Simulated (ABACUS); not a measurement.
# Electronic-structure run of GaN (part 1 of 2)

- system: GaN (P6₃mc, 4 atoms in the cell)
- method: Kohn-Sham DFT of a periodic cell, PBE, unnamed-code NC PBE, no spin polarisation (ABACUS 3.10.1)

The structure derives from an entry of the Crystallography Open Database.

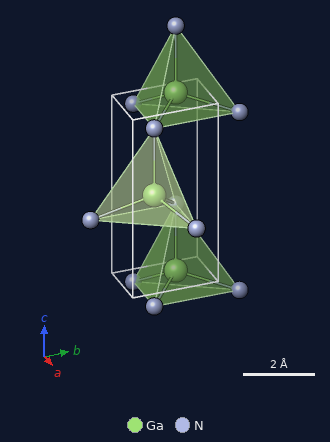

**Figure 1.** The structure as given in the input (polyhedral view of the cell of the calculation, seen slightly off an axis; polyhedra are completed across the faces of the cell).

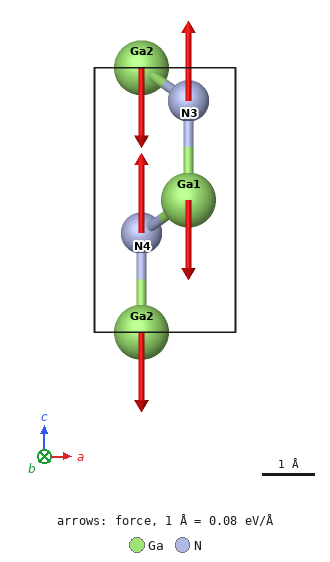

**Figure 2.** Forces on the atoms as red arrows (ball-and-stick view of the cell of the calculation, along the b axis; atoms are numbered from 1 in the order of the input). The largest act on Ga1, Ga2 (0.13 eV/Å); N3, N4 (0.13 eV/Å). The geometry is not a stationary point of this energy.

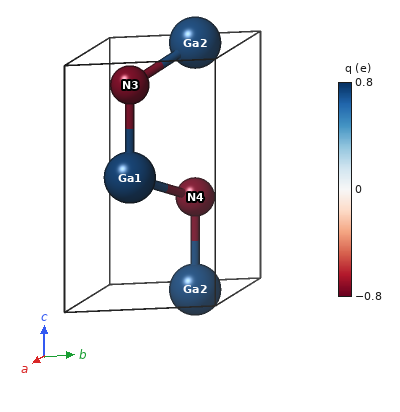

**Figure 3.** Mulliken charges, as the colour of each atom (ball-and-stick view of the cell of the calculation, seen slightly off an axis; atoms are numbered from 1 in the order of the input). By element: Ga +0.74 to +0.76 and N −0.75 to −0.74 e.

The input that produced these results follows, with the program's output.

## The input
```
INPUT_PARAMETERS
suffix              GaN
calculation         scf
basis_type          lcao
pseudo_dir          ./
orbital_dir         ./
latname             hexagonal
symmetry            1
dft_functional      pbe
ecutwfc             100
pseudo_rcut         10
nspin               1
nbands              28
ks_solver           genelpa
smearing_method     fd
smearing_sigma      0.00367493
scf_thr             1e-07
scf_nmax            100
mixing_type         broyden
mixing_beta         0.7
cal_force           1
cal_stress          1
out_mul             1
out_chg             1
out_pot             2
out_elf             1
```

## File STRU
```
ATOMIC_SPECIES
Ga 69.7230 Ga.upf
N 14.0070 N.upf

NUMERICAL_ORBITAL
Ga_confined-atom_8au_2s2p2d.orb
N_confined-atom_6au_2s2p1d.orb

LATTICE_CONSTANT
6.0093290763

LATTICE_PARAMETERS
1.6245283019

ATOMIC_POSITIONS
Direct

Ga
0.0
2
0.6666666667 0.3333333333 0.5000000000 1 1 1
0.3333333333 0.6666666667 0.0000000000 1 1 1

N
0.0
2
0.6666666667 0.3333333333 0.8750000000 1 1 1
0.3333333333 0.6666666667 0.3750000000 1 1 1
```

## File KPT
```
K_POINTS
0
Gamma
9 9 5 0 0 0
```

Launch command:
```bash
OMP_NUM_THREADS=1 mpirun -np 4 abacus > log
```

## Output
```
ABACUS v3.10.1

               Atomic-orbital Based Ab-initio Computation at UStc

 ------------------------------------------------------------------------------------

 READING GENERAL INFORMATION
                           global_out_dir = OUT.GaN/
                           global_in_card = INPUT
                               pseudo_dir = ./
                              orbital_dir = ./
                                    DSIZE = 4
                                    GSIZE = 1

 READING UNITCELL INFORMATION
                                    ntype = 2
                  lattice constant (Bohr) = 6.00933
              lattice constant (Angstrom) = 3.18

 READING ATOM TYPE 1
                               atom label = Ga
                      L=0, number of zeta = 2
                      L=1, number of zeta = 2
                      L=2, number of zeta = 2
             number of atom for this type = 2

 READING ATOM TYPE 2
                               atom label = N
                      L=0, number of zeta = 2
                      L=1, number of zeta = 2
                      L=2, number of zeta = 1
             number of atom for this type = 2

                        TOTAL ATOM NUMBER = 4
DIRECT COORDINATES
    atom                   x                   y                   z     mag                  vx                  vy                  vz
taud_Ga1            0.6666666667        0.3333333333        0.5000000000  0.0000        0.0000000000        0.0000000000        0.0000000000
taud_Ga2            0.3333333333        0.6666666667        0.0000000000  0.0000        0.0000000000        0.0000000000        0.0000000000
taud_N1            0.6666666667        0.3333333333        0.8750000000  0.0000        0.0000000000        0.0000000000        0.0000000000
taud_N2            0.3333333333        0.6666666667        0.3750000000  0.0000        0.0000000000        0.0000000000        0.0000000000

                          Volume (Bohr^3) = 305.306
                             Volume (A^3) = 45.2417

 Lattice vectors: (Cartesian coordinate: in unit of a_0)
                   +1                  +0                  +0
                 -0.5           +0.866025                  +0
                   +0                  +0            +1.62453
 Reciprocal vectors: (Cartesian coordinate: in unit of 2 pi/a_0)
                   +1            +0.57735                  -0
                   -0             +1.1547                  -0
                   +0                  -0           +0.615563
 The esolver type has been set to : ksdft_lcao

                PAO radial cut off (Bohr) = 10

 Read in pseudopotential file is Ga.upf
                     pseudopotential type = NC
          exchange-correlation functional = PBE
                 nonlocal core correction = 1
                        valence electrons = 13
                                     lmax = 2
                           number of zeta = 3
                     number of projectors = 6
                           L of projector = 0
                           L of projector = 0
                           L of projector = 1
                           L of projector = 1
                           L of projector = 2
                           L of projector = 2
                PAO radial cut off (Bohr) = 10

 Read in pseudopotential file is N.upf
                     pseudopotential type = NC
          exchange-correlation functional = PBE
                 nonlocal core correction = 1
                        valence electrons = 5
                                     lmax = 1
                           number of zeta = 2
                     number of projectors = 4
                           L of projector = 0
                           L of projector = 0
                           L of projector = 1
                           L of projector = 1
     initial pseudo atomic orbital number = 26

 SETUP THE ELECTRONS NUMBER
            electron number of element Ga = 13
      total electron number of element Ga = 26
             electron number of element N = 5
       total electron number of element N = 10
            AUTOSET number of electrons:  = 36
                           occupied bands = 18
                                   NLOCAL = 62
                                   NBANDS = 28
                                   NBANDS = 28
                                   NLOCAL = 62

%%%%%%%%%%%%%%%%%%%%%%%%%%%%%%%%%%%%%%%%%%%%%%%%%%%%%%%%%%%%%%%%%%%%%%%%%%%%%%%%%%%%%%%%%%%%%%%%%%%%%%%%%%
 Warning: the number of valence electrons in pseudopotential > 3 for Ga: [Ar] 3d10 4s2 4p1
 Pseudopotentials with additional electrons can yield (more) accurate outcomes, but may be less efficient.
 If you're confident that your chosen pseudopotential is appropriate, you can safely ignore this warning.
%%%%%%%%%%%%%%%%%%%%%%%%%%%%%%%%%%%%%%%%%%%%%%%%%%%%%%%%%%%%%%%%%%%%%%%%%%%%%%%%%%%%%%%%%%%%%%%%%%%%%%%%%%

 SETUP THE PLANE WAVE BASIS
 energy cutoff for charge/potential (unit:Ry) = 400
            fft grid for charge/potential = [ 40, 40, 64 ]
                        fft grid division = [ 5, 5, 4 ]
        big fft grid for charge/potential = [ 8, 8, 16 ]
                                     nbxx = 256
                                     nrxx = 25600

 SETUP PLANE WAVES FOR CHARGE/POTENTIAL
                    number of plane waves = 41217
                         number of sticks = 1003

 PARALLEL PW FOR CHARGE/POTENTIAL
     PROC   COLUMNS(POT)             PW
        1            251          10307
        2            251          10303
        3            250          10302
        4            251          10305
 --------------- sum -------------------
        4           1003          41217
                            number of |g| = 1824
                                  max |g| = 365.781
                                  min |g| = 0

----------- Double Check Mixing Parameters Begin ------------
mixing_type: broyden
mixing_beta: 0.7
mixing_gg0: 1
mixing_gg0_min: 0.1
mixing_ndim: 8
----------- Double Check Mixing Parameters End ------------

 LATTICE VECTORS: (CARTESIAN COORDINATE: IN UNIT OF A0)
                   +1                  +0                  +0
                 -0.5           +0.866025                  +0
                   +0                  +0            +1.62453
                       right hand lattice = 1
                                   NORM_A = 1
                                   NORM_B = 1
                                   NORM_C = 1.62453
                           ALPHA (DEGREE) = 90
                           BETA  (DEGREE) = 90
                           GAMMA (DEGREE) = 120

 The lattice vectors have been changed (STRU_SIMPLE.cif)

(for optimal symmetric configuration:)
                             BRAVAIS TYPE = 4
                     BRAVAIS LATTICE NAME = 04. Hexagonal cell
                                    ibrav = 4
                                    IBRAV = 4
                                  BRAVAIS = HEXAGONAL CELL
                       LATTICE CONSTANT A = 1
                                C/A RATIO = 1.62453
Original cell was already a primitive cell.
                        ROTATION MATRICES = 24
              PURE POINT GROUP OPERATIONS = 6
                   SPACE GROUP OPERATIONS = 12
                                       C2 = 0
                                       C3 = 2
                                       C4 = 0
                                       C6 = 0
                                       S1 = 3
                                       S3 = 0
                                       S4 = 0
                                       S6 = 0
                              POINT GROUP = C_3v
                                       C2 = 1
                                       C3 = 2
                                       C4 = 0
                                       C6 = 2
                                       S1 = 6
                                       S3 = 0
                                       S4 = 0
                                       S6 = 0
               POINT GROUP IN SPACE GROUP = C_6v

 SETUP K-POINTS
                                    nspin = 1
                   Input type of k points = Monkhorst-Pack(Gamma)
                                   nkstot = 405
                       right hand lattice = 1
(for reciprocal lattice: )
                             BRAVAIS TYPE = 4
                     BRAVAIS LATTICE NAME = 04. Hexagonal cell
                                    ibrav = 4
                       right hand lattice = 1
(for k-lattice: )
                             BRAVAIS TYPE = 4
                     BRAVAIS LATTICE NAME = 04. Hexagonal cell
                                    ibrav = 4
                       right hand lattice = 1
                        ROTATION MATRICES = 24
                               nkstot_ibz = 36
K-POINTS REDUCTION ACCORDING TO SYMMETRY
     IBZ    DIRECT_X    DIRECT_Y    DIRECT_Z  WEIGHT  ibz2bz
       1  0.00000000  0.00000000  0.00000000  0.0025       0
       2 -0.11111111  0.11111111  0.00000000  0.0148       1
       3 -0.22222222  0.22222222  0.00000000  0.0148       2
       4 -0.33333333  0.33333333  0.00000000  0.0148       3
       5 -0.44444444  0.44444444  0.00000000  0.0148       4
       6 -0.11111111  0.22222222  0.00000000  0.0148      10
       7 -0.22222222  0.33333333  0.00000000  0.0296      11
       8 -0.33333333  0.44444444  0.00000000  0.0296      12
       9  0.44444444  0.44444444  0.00000000  0.0148      13
      10 -0.22222222  0.44444444  0.00000000  0.0148      20
      11  0.44444444  0.33333333  0.00000000  0.0296      21
      12  0.33333333  0.33333333  0.00000000  0.0049      30
      13  0.00000000  0.00000000  0.20000000  0.0049      81
      14 -0.11111111  0.11111111  0.20000000  0.0296      82
      15 -0.22222222  0.22222222  0.20000000  0.0296      83
      16 -0.33333333  0.33333333  0.20000000  0.0296      84
      17 -0.44444444  0.44444444  0.20000000  0.0296      85
      18 -0.11111111  0.22222222  0.20000000  0.0296      91
      19 -0.22222222  0.33333333  0.20000000  0.0593      92
      20 -0.33333333  0.44444444  0.20000000  0.0593      93
      21  0.44444444  0.44444444  0.20000000  0.0296      94
      22 -0.22222222  0.44444444  0.20000000  0.0296     101
      23  0.44444444  0.33333333  0.20000000  0.0593     102
      24  0.33333333  0.33333333  0.20000000  0.0099     111
      25  0.00000000  0.00000000  0.40000000  0.0049     162
      26 -0.11111111  0.11111111  0.40000000  0.0296     163
      27 -0.22222222  0.22222222  0.40000000  0.0296     164
      28 -0.33333333  0.33333333  0.40000000  0.0296     165
      29 -0.44444444  0.44444444  0.40000000  0.0296     166
      30 -0.11111111  0.22222222  0.40000000  0.0296     172
[... 6 further k points ...]

                               nkstot now = 36
[... K-POINTS DIRECT COORDINATES: 36 rows ...]

           k-point number in this process = 36
       minimum distributed K point number = 36
[... stars of the k points ...]

[... K-POINTS CARTESIAN COORDINATES: 36 rows ...]

[... K-POINTS DIRECT COORDINATES: 36 rows ...]

 SETUP PLANE WAVES FOR WAVE FUNCTIONS
     energy cutoff for wavefunc (unit:Ry) = 100
              fft grid for wave functions = [ 40, 40, 64 ]
                    number of plane waves = 6779
                         number of sticks = 301

 PARALLEL PW FOR WAVE FUNCTIONS
     PROC   COLUMNS(POT)             PW
        1             75           1695
        2             76           1698
        3             75           1693
        4             75           1693
 --------------- sum -------------------
        4            301           6779

 SET NONLOCAL PSEUDOPOTENTIAL PROJECTORS
 SET NONLOCAL PSEUDOPOTENTIAL PROJECTORS
 max number of nonlocal projetors among all species is 6

 -------------------------------------------
 SELF-CONSISTENT
 -------------------------------------------

 SETUP SEARCHING RADIUS FOR PROGRAM TO SEARCH ADJACENT ATOMS
                  longest orb rcut (Bohr) = 8
   longest nonlocal projector rcut (Bohr) = 1.94
                     search radius (Bohr) = 19.9
              searching radius is (Bohr)) = 19.9
         searching radius unit is (Bohr)) = 6.01
                         PeriodicBoundary = 1
                        Radius(unit:lat0) = 3.31
                                   glayer = [ 5, 5, 4 ]
                             glayer_minus = [ 4, 4, 3 ]

Find the coordinate range of the input atom(unit:lat0).
                                  min_tau = [ -6, -3.18, -4.87 ]
                                  max_tau = [ 6.5, 4.04, 6.3 ]
                                BoxNumber = [ 9, 9, 7 ]

 SETUP EXTENDED REAL SPACE GRID FOR GRID INTEGRATION
                          real space grid = [ 40, 40, 64 ]
                 big cell numbers in grid = [ 8, 8, 16 ]
             meshcell numbers in big cell = [ 5, 5, 4 ]
                        extended fft grid = [ 13, 13, 14 ]
                dimension of extened grid = [ 35, 35, 45 ]
                            UnitCellTotal = 75
              Atom number in sub-FFT-grid = 4
    Local orbitals number in sub-FFT-grid = 62
                                ParaV.nnr = 55041
                                 init_chg = atomic

 LCAO ALGORITHM --------------- ION=   1  ELEC=   1--------------------------------

 Density error is 0.119166825405
----------------------------------------------------------
     Energy           Rydberg                 eV
----------------------------------------------------------
 E_KohnSham     -348.8177868052      -4745.9094642999
 E_Harris       -349.1361039813      -4750.2403916662
 E_Fermi        0.8094548694         11.0131984981
----------------------------------------------------------

 LCAO ALGORITHM --------------- ION=   1  ELEC=   2--------------------------------

 Density error is 0.0807760877799
----------------------------------------------------------
     Energy           Rydberg                 eV
----------------------------------------------------------
 E_KohnSham     -349.1547294848      -4750.4938046417
 E_Harris       -349.8066256066      -4759.3633064030
 E_Fermi        0.9905782764         13.4775088745
```
